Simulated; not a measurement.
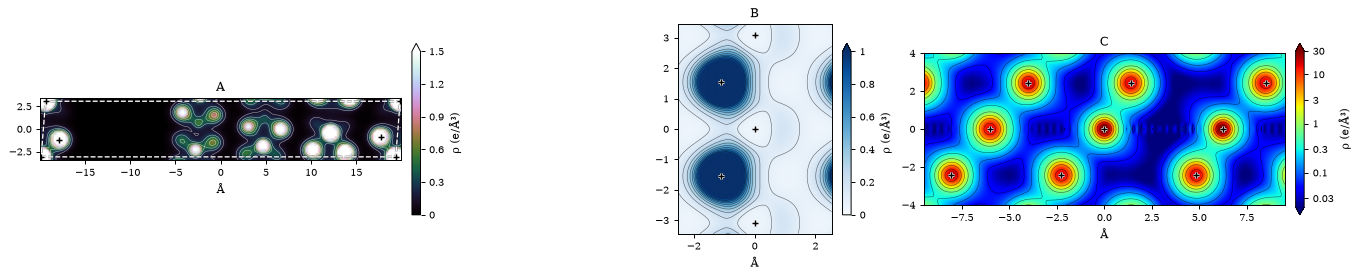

The valence electron density of 3 systems, each on a plane through atoms (crosses mark nuclei in the plane).

Level of theory: DFT r2SCAN, scalar-relativistic, plane waves, PAW.

System 1: AlN, the (011) plane of the conventional cell. Space group F-43m; a structure from a database of computed crystals, not necessarily the ambient phase.

```xyz
8
Lattice="4.3680 0.0000 0.0000 0.0000 0.0000 -4.3680 0.0000 4.3680 0.0000" Properties=species:S:1:pos:R:3 pbc="T T T"
Al    2.1840    0.0000   -2.1840
Al    0.0000    2.1840   -2.1840
Al    0.0000    0.0000    0.0000
Al    2.1840    2.1840    0.0000
N     3.2760    1.0920   -3.2760
N     1.0920    3.2760   -3.2760
N     1.0920    1.0920   -1.0920
N     3.2760    3.2760   -1.0920
```

System 2: Ge2Sb2Te5, the (110) plane of the conventional cell. Space group P-3m1; a structure from a database of computed crystals, not necessarily the ambient phase.

System 3: Te2Mo, the (111) plane of the conventional cell. Space group P-3m1; a structure from a database of computed crystals, not necessarily the ambient phase; computed without spin polarisation.

```
Te Mo
1.0
     3.56320    0.00000    0.00000
    -1.78160    3.08583    0.00000
     0.00000    0.00000   39.04767
Te Mo
8 4
Direct
  0.33333 0.66667 0.85999
  0.33333 0.66667 0.23679
  0.66667 0.33333 0.67158
  0.66667 0.33333 0.04835
  0.66667 0.33333 0.76321
  0.66667 0.33333 0.14001
  0.33333 0.66667 0.95165
  0.33333 0.66667 0.32842
  0.33333 0.66667 0.71736
  0.33333 0.66667 0.09418
  0.66667 0.33333 0.90582
  0.66667 0.33333 0.28264
```

Match each panel to its system.

Answer. Panel A is system 3, Te2Mo: the plane holds Te and Mo. Te–Mo (2.73 Å): ρ is about 0.46 e/Å³ halfway. Panel B is system 1, AlN: the plane holds Al and N. Al–N (1.89 Å): the density is about 0.69 e/Å³ at the midpoint. Panel C is system 2, Ge2Sb2Te5: the plane holds Ge, Sb and Te. Ge–Te (2.81 Å): ρ is about 0.37 e/Å³ halfway.

Wall-clock times: r2SCAN single point (2 atoms), 6.4 s on one thread; r2SCAN cell relaxation (2 runs, 9 to 12 atoms), 8.2 to 9.7 min each on 2 threads. They ran on Intel Xeon at 2.5 GHz (Skylake/Cascade Lake). Launch command of the longest: `dft run input.yaml --threads 2 --pin off --max-ram 5120MiB --backend cpu --events-out ev --progress --plain --runs-dir out`. This isn't a like-for-like benchmark. The hosts were shared with other jobs. The program was a development build.
